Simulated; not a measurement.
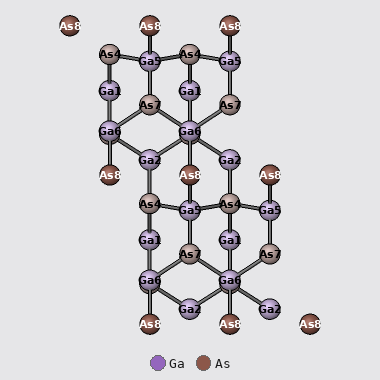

The system is Cu on a GaAs(101) slab cut from the P6_3mc phase, its upper half relaxed before the scan (8 atoms of substrate and one adsorbate in a 1 × 1 cell); the picture shows it without the atoms that are moved over the map. Cu is moved over the surface cell at a fixed height above a rigid substrate; the origin of the map has the adsorbate above As8; the height is held at 3.10 Å. Places are given modulo a cell vector. The map is drawn in real space over the plane of the surface. The grid has 4 × 4 points. All energies are given in meV relative to the lowest grid point. Energies and slopes of some neighbouring points disagree (a jump in structure or state, or too coarse a mesh). The magnetic moment jumps between some neighbouring points. With one adsorbate in each 1 × 1 cell, its nearest image is 4.0 Å away, so neighbouring adsorbates interact. At a fixed height the lowest place need not be the adsorption site. Computed with DFT PBE+D3(BJ), scalar-relativistic, plane waves, PAW. Settings: cutoff 420 eV, k-mesh 7×4×1, gaussian smearing 0.05 eV, spin-polarised.

Range: position of Cu9 along the first surface vector from 0.00 to 0.75; position of Cu9 along the second surface vector from 0.00 to 0.75.

### Predict the map.

The lowest grid point is at the top site over a surface As atom, (0/4, 0/4) of the cell vectors. The highest grid point, (1/4, 2/4) of the cell vectors, lies 423 meV above the lowest.

```
second ↓, first →  0/4  1/4  2/4  3/4
              3/4  311  386  385  310
              2/4  352  423  350  281
              1/4  347  347  342  342
              0/4    0   95  197   92
```

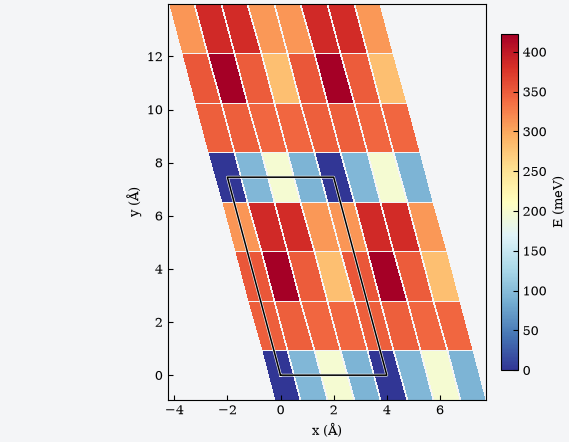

Drawn: one coloured cell a grid point, the outline of one cell of the 2 × 2 shown.

Each point was launched as `dft run input.yaml --threads 4 --pin off --max-ram 12288MiB --backend cpu --events-out ev --progress --plain --runs-dir out`. Time for the 16 points that were run: 35 min on 4 threads of Arm Neoverse V1, on a shared host.

PAW datasets: the set soft_1.
